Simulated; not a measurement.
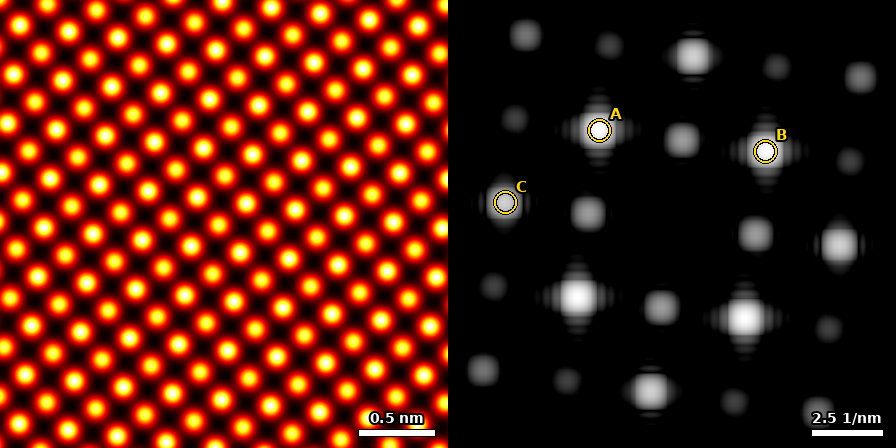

Dark-field STEM-like image of CdTe (F-43m, No. 216) along [001]. Simulated incoherent Z contrast: every atom adds Z^1.7 spread by a probe of 1.25 Å full width; channelling and multiple scattering are left out. The probe carries 25 % of its weight in a tail 2.5 times as wide. Structure: the end point of a relaxation with DFT, PAW plane waves, pbe.

The right panel is the modulus of the image's Fourier transform on a logarithmic scale.

a = 6.620 Å, b = 6.620 Å, c = 6.620 Å, α = 90.00°, β = 90.00°, γ = 90.00°

### Index the marked spots and give their plane spacings (the zone axis points at the viewer; indices equivalent by symmetry, or all signs reversed, are as good).

A: (-2 -2 0), d = 2.34 Å; B: (-2 2 0), d = 2.34 Å; C: (0 -4 0), d = 1.65 Å. A and B enclose 90°, and every spot obeys the zone law hu + kv + lw = 0 for [001].

Time and hardware: the run behind this (2 atoms in its input) needed 16 s of wall time on 2 threads of Arm Neoverse V2, with a peak memory of 0.39 GiB. The host was shared with other jobs. The program was a development build.
